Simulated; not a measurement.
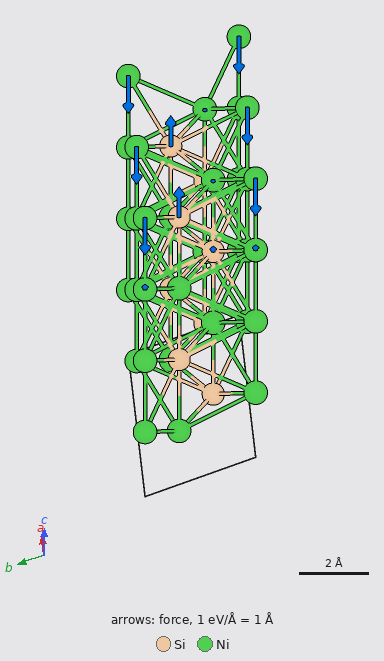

Starting geometry of a slab of composition SiNi2 (cut from the P6_3/mmc phase) with the computed forces as blue arrows. The picture is a ball-and-stick view of the 2 × 1 repeat of the cell, outlined in the plane, without the vacuum, seen from a free direction.

Case: clean slab, lower half held. The slab is the (0 0 1) face of SiNi2. 6 atoms are held fixed.

Computed with an electronic-structure code, DFT PBEsol, scalar-relativistic, plane waves, PAW. Set-up: plane-wave cutoff 420 eV; k-point mesh 9 × 9 × 1; occupations gaussian; smearing width 0.1 eV; no spin polarisation; dipole correction; atoms relaxed in a fixed cell; force threshold 0.03 eV/Å; at most 70 steps.

### What follows when this structure is relaxed?

It isn't relaxed: the largest force vector, on a Ni atom, is 1.31 eV/Å. The final displacements follow the starting forces only in part (cosine between the two patterns 0.82). The largest move is that of a Si atom, 0.42 Å along the normal (+c). By element the largest moves are Si 0.42 Å, Ni 0.15 Å. The cell doesn't change. Near-neighbour distances that change, for instance: Ni–Si 2.458 → 2.907 Å, Ni–Si 2.549 → 2.810 Å, Ni–Si 2.549 → 2.330 Å, Ni–Si 2.458 → 2.326 Å. The energy falls by 0.346 eV per cell of the calculation in 5 geometry steps. The largest force component left free by the constraints goes from 1.3 to 0.021 eV/Å.

Limits of the set-up: an element that often carries a moment was run without spin polarisation.

Run time: a run of the PBEsol relaxation behind this (12 atoms in its input) took 76 s of wall time on 4 threads of Intel Xeon Platinum 8488C (Sapphire Rapids), with a peak memory of 1.1 GiB. Command: `dft run input.yaml --threads 4 --pin off --max-ram 10240MiB --backend cpu --events-out ev --progress --plain --runs-dir out`. The host was shared, so the time is rough. The program was a development build.
